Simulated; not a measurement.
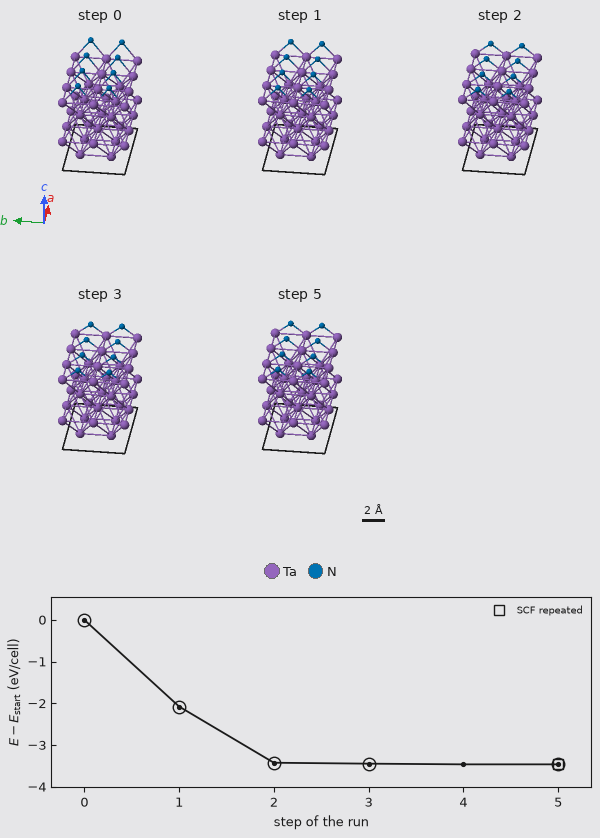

Frames of a constrained relaxation of a slab of composition Ta$_{4}$N, marked on the history of the run. The picture is a ball-and-stick view of the 3 × 2 repeat of the cell, outlined in the plane, without the vacuum, seen from a free direction.

2 atoms are held fixed.

Method: DFT PBEsol, scalar-relativistic, plane waves, PAW; settings changed.

Input file:
```yaml
crystal:
  lattice:
    - [2.9525883348, 0.0, 0.0]
    - [0.0, 2.9525883348, 0.0]
    - [0.0, 0.0, 25.2633857008]
  atoms:
    - { symbol: Ta, position: [0.5, 0.5, 0.3364552994] }
    - { symbol: Ta, position: [0.0, 0.0, 0.4190964489] }
    - { symbol: Ta, position: [0.5, 0.5, 0.5065613038] }
    - { symbol: Ta, position: [0.0, 0.0, 0.585864131] }
    - { symbol: "N", position: [0.0, 0.5, 0.6618634457] }
basis:
  ecutwfc: 420
kpoints:
  mp_grid: { grid: [10, 10, 1] }
hamiltonian:
  xc: pbesol
scf:
  occupations: { method: gaussian, width: 0.1 }
  algorithm: direct_min
output:
  forces: true
  eigenvalues: true
relax:
  adjacent_minimum: "off"
  f_tol: 0.03
  max_steps: 70
  constraints: [{ sites: [0, 1] }]
efield:
  axis: 3
  dipole_correction: true
  ramp_width: 0.04
```

Launched with:
```bash
dft run input.yaml --threads 2 --pin off --max-ram 5120MiB --backend cpu --events-out ev --progress --plain --runs-dir out
```

Question: Describe the path.

Answer: The energy falls by 3.463 eV per cell of the calculation in 4 accepted moves (5 points after the start). Largest force component left free by the constraints: 5.4 eV/Å at the start, 0.023 eV/Å at the end. 1 step only repeated the SCF at the same geometry. N5 moves most: 0.48 Å along the normal (−c). Largest moves by element: N 0.48 Å, Ta 0.29 Å. The cell stays as it was. Some distances before and after: Ta4–N5 2.422 → 1.872 Å, Ta3–Ta4 2.894 → 3.089 Å, Ta2–Ta3 3.040 → 3.050 Å. Among the angles between lasting bonds that change: Ta4–N5–Ta4 75.1° → 104.1°. From step 0 to 1: Ta4 moves most (0.20 Å), energy −2.077 eV per cell of the calculation. From step 1 to 2: N5 moves most (0.20 Å), energy −1.347 eV per cell of the calculation. From step 2 to 3: N5 moves most (0.19 Å), energy −22.3 meV per cell of the calculation. From step 3 to 5: N5 moves most (0.09 Å), energy −16.4 meV per cell of the calculation.

```tsv
step	E − E(0), meV/atom	largest force component, eV/Å	note
0	0.00	5.3889	
1	-415.33	5.5570	
2	-684.80	1.3338	
3	-689.25	0.6366	
4	-692.54	0.0227	
5	-692.54	0.0228	same geometry, SCF repeated
```

Limits of the set-up: the cell has an odd number of electrons but was run without spin polarisation.

Cost: the run behind this (5 atoms in its input) took 2.1 min of wall time on 2 threads of Intel Xeon 6975P-C (Granite Rapids), with a peak memory of 0.83 GiB. The host was shared, and the program was a development build.
